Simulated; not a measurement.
## Run report: SiO2, band-structure calculation (part 2 of 2)

Continued. System: SiO2 (12 atoms in the cell). Method: DFT, HSE06, plane waves, PAW, no spin polarisation; cutoff 420 eV, 4×2×4 k-mesh, fixed occupations. The structure derives from a Materials Project entry. The geometry comes from this level: r2SCAN.

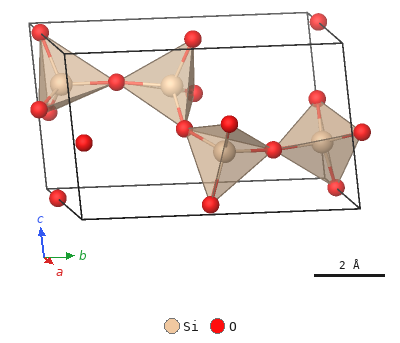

Fig. 1: The structure (polyhedral view of the cell of the calculation, seen slightly off an axis; polyhedra are completed across the faces of the cell). An atom can appear more than once, as a periodic image.

Output, continued:
```
  k-point 0: bands = ["-21.2118", "-20.7524", "-19.7324", "-19.0541", "-19.0241", "-19.0237", "-18.9986", "-18.9967", "-10.2725", "-8.9680", "-7.0433", "-6.2663", "-6.1580", "-6.0059", "-5.9543", "-5.7100", "-3.3886", "-3.1502", "-2.8752", "-2.7938", "-2.6412", "-2.1984", "-2.1082", "-2.1046", "-2.0828", "-2.0526", "-1.6345", "-1.0160", "-0.8954", "-0.6692", "-0.4258", "-0.2755", "7.2196", "9.7400", "10.1924", "10.7960", "10.8039", "11.4066", "11.9567"]
  k-point 1: bands = ["-21.0404", "-20.5642", "-19.9267", "-19.2849", "-19.0733", "-19.0403", "-19.0327", "-19.0221", "-9.8367", "-8.5025", "-7.4883", "-6.2425", "-6.1277", "-5.9540", "-5.7600", "-5.5957", "-3.4667", "-3.1080", "-2.9773", "-2.7798", "-2.6962", "-2.6217", "-2.4292", "-2.1290", "-1.9582", "-1.8159", "-1.6736", "-1.4036", "-1.0497", "-0.7734", "-0.6136", "-0.2749", "8.0170", "10.2902", "10.3353", "10.9027", "11.1046", "11.2721", "11.9584"]
  k-point 2: bands = ["-20.7462", "-20.2585", "-20.2274", "-19.7150", "-19.0915", "-19.0459", "-19.0418", "-19.0416", "-9.1888", "-8.1064", "-7.8143", "-6.6893", "-5.8533", "-5.8281", "-5.5478", "-5.5472", "-3.5401", "-3.1595", "-3.0947", "-2.9074", "-2.8594", "-2.7111", "-2.4765", "-2.2477", "-2.1584", "-1.8636", "-1.6356", "-1.2767", "-1.1496", "-1.0545", "-0.8449", "-0.2751", "9.6666", "9.8772", "10.6003", "10.9175", "11.0374", "11.2404", "11.7407"]
  k-point 19: bands = ["-20.6046", "-20.6046", "-19.8757", "-19.8757", "-19.0658", "-19.0658", "-19.0263", "-19.0263", "-8.9088", "-8.9088", "-7.1964", "-7.1964", "-5.7591", "-5.7591", "-5.5623", "-5.5623", "-3.4448", "-3.4448", "-3.1464", "-3.1464", "-2.6487", "-2.6487", "-2.3310", "-2.3310", "-1.8313", "-1.8313", "-1.2593", "-1.2593", "-0.9151", "-0.9151", "-0.7114", "-0.7114", "10.0380", "10.0380", "10.4847", "10.4847", "11.5696", "11.5696", "11.9308"]
```

File rho_z.tsv:
```
# z_ang	rho[e/angstrom^3]
# format = dft-planar-average/11
# lattice	4.928360039	0.000000000	-0.022915581
# lattice	0.000000000	8.200144986	0.000000000
# lattice	-2.443789906	0.000000000	4.422122670
# sites	12
# site	14	2.018939021	7.695103221	1.435689785
# site	14	0.465631112	3.595030729	2.963517304
# site	14	-0.438221137	0.525548715	2.967447036
# site	14	2.922791270	4.625621208	1.431760053
# site	8	3.258714993	0.412739456	1.910473728
# site	8	-0.774144860	4.512811949	2.488733361
# site	8	1.515886867	0.010122534	-0.007243296
# site	8	1.687436930	3.707957544	1.918135749
# site	8	0.014068319	2.060291542	3.051048145
# site	8	0.968683266	4.110195027	4.406450385
# site	8	0.797133203	7.808030037	2.481071340
# site	8	2.470501814	6.160364035	1.348158944
0.000000	3.635233e-1
0.140346	3.469728e-1
0.280692	3.037240e-1
0.421038	2.491294e-1
0.561384	2.005572e-1
0.701730	1.702013e-1
0.842075	1.613201e-1
0.982421	1.730835e-1
1.122767	2.037918e-1
1.263113	2.477881e-1
1.403459	2.979581e-1
1.543805	3.527224e-1
1.684151	4.141503e-1
1.824497	4.785300e-1
1.964843	5.354803e-1
2.105189	5.787897e-1
2.245535	6.110273e-1
2.385880	6.341411e-1
2.526226	6.431754e-1
2.666572	6.341411e-1
2.806918	6.110273e-1
2.947264	5.787897e-1
3.087610	5.354803e-1
3.227956	4.785300e-1
3.368302	4.141503e-1
3.508648	3.527224e-1
3.648994	2.979581e-1
3.789340	2.477881e-1
3.929685	2.037918e-1
4.070031	1.730835e-1
4.210377	1.613201e-1
4.350723	1.702013e-1
4.491069	2.005572e-1
4.631415	2.491294e-1
4.771761	3.037240e-1
4.912107	3.469728e-1
```

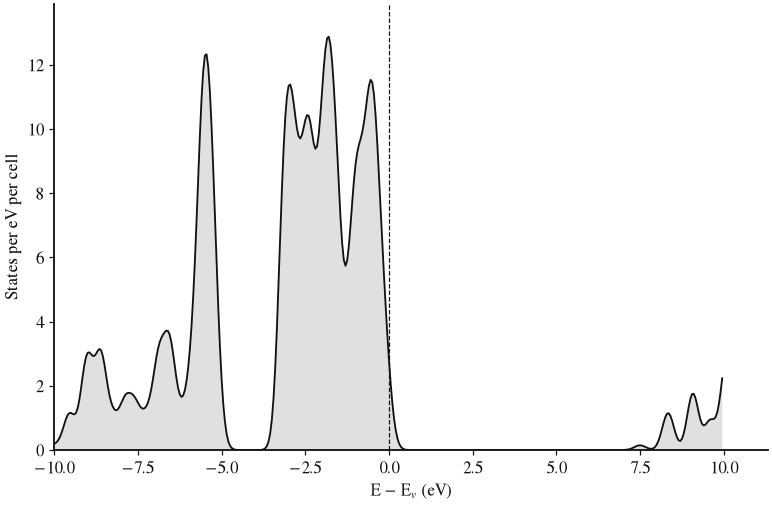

Fig. 2: Density of states (the curve is built from the levels of the k mesh with Gaussians 0.4 eV wide, which also blur the band edges), with energies from the valence-band top. There is a gap of 7.49 eV on the k-point mesh. Small ripples come from the finite k-point mesh.

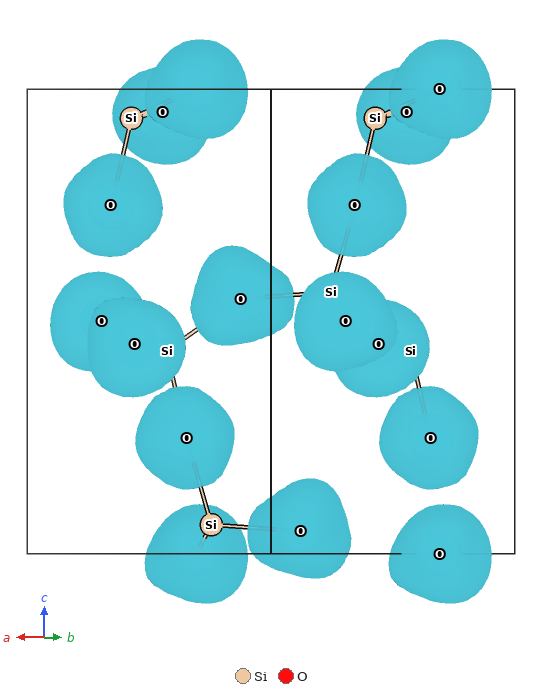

Fig. 3: Isosurface of the ELF at 0.75 (cyan), seen along [110]. Only the valence region is drawn (cores and ρ < 0.01 e/Å³ removed). Sticks mark near contacts. The outline is the cell set on symmetry axes. In a PAW calculation such maps are meaningful between the atoms, not at the nuclei.

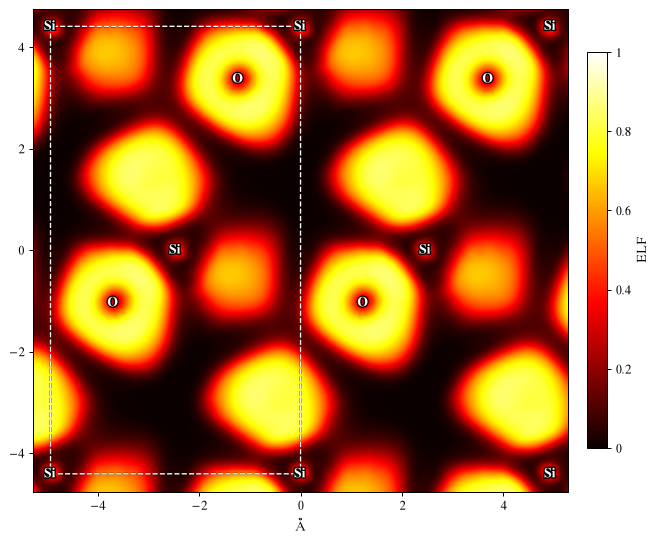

Fig. 4: Electron localisation function on the (001) plane of the conventional cell. Si–O (1.61 Å): the ELF peaks at about 0.85 between the atoms, which marks a polar covalent bond.

The run was set up as follows.

Input file:
```yaml
crystal:
  lattice:
    - [4.9283600391, 0.0, -0.0229155805]
    - [0.0, 8.2001449859, 0.0]
    - [-2.4437899061, 0.0, 4.4221226697]
  atoms:
    - { symbol: Si, position: [0.5721146332, 0.9384106299, 0.3276254939] }
    - { symbol: Si, position: [0.4278853668, 0.4384106299, 0.6723745061] }
    - { symbol: Si, position: [0.2444565047, 0.0640901735, 0.6723126247] }
    - { symbol: Si, position: [0.7555434953, 0.5640901735, 0.3276873753] }
    - { symbol: O, position: [0.8776979966, 0.0503331901, 0.4365746569] }
    - { symbol: O, position: [0.1223020034, 0.5503331901, 0.5634253431] }
    - { symbol: O, position: [0.307562539, 0.0012344335, -4.41693e-05] }
    - { symbol: O, position: [0.5589143011, 0.4521819493, 0.4366553665] }
    - { symbol: O, position: [0.345864274, 0.2512506237, 0.691743322] }
    - { symbol: O, position: [0.692437461, 0.5012344335, 1.0000441693] }
    - { symbol: O, position: [0.4410856989, 0.9521819493, 0.5633446335] }
    - { symbol: O, position: [0.654135726, 0.7512506237, 0.308256678] }
kpoints:
  mp_grid: { grid: [4, 2, 4] }
  band_path:
    path:
      - [0.0, 0.0, 0.0]
      - [0.0, 0.0, -0.4999999998]
      - [-0.3439345198, 0.0, -0.3280244829]
      - [-0.6560654802, 0.0, 0.3280484906]
      - [0.0, -0.5, 0.0]
      - [-0.6560654802, -0.5, 0.3280484906]
      - [-0.3439345198, -0.5, -0.3280244829]
      - [0.0, -0.5, -0.4999999998]
      - [-0.5, 0.0, 1.20039e-05]
      - [0.0, 0.0, 0.177083]
    npoints: 1
hamiltonian:
  xc: hse06
scf:
  occupations: { method: fixed }
  n_extra_bands: 7
output:
  forces: true
  stress: true
  eigenvalues: true
  write_density: true
  write_potential: true
  elf: true
  volumetric_format: npy
```

Results in brief:

```tsv
quantity	value
outcome	converged
space group (tolerance 0.01 Å)	C222₁ (20)
electrons treated	64
free energy	−7097.7445 eV
Fermi energy	−0.275 eV
gap on the k-point mesh	7.49 eV
pressure	−0.02 GPa
largest force (length of the vector)	0.062 eV/Å
hardware	1 × NVIDIA H100 80GB HBM3, 2 threads of AMD EPYC (Zen 3), 1656 GiB of memory available, shared host
wall time	47 s (CPU time 56 s)
peak memory	2.2 GiB
```

Warnings of the run: the exchange loop's threshold is looser than advised for the stress; the SCF threshold is looser than advised for the printed stress.
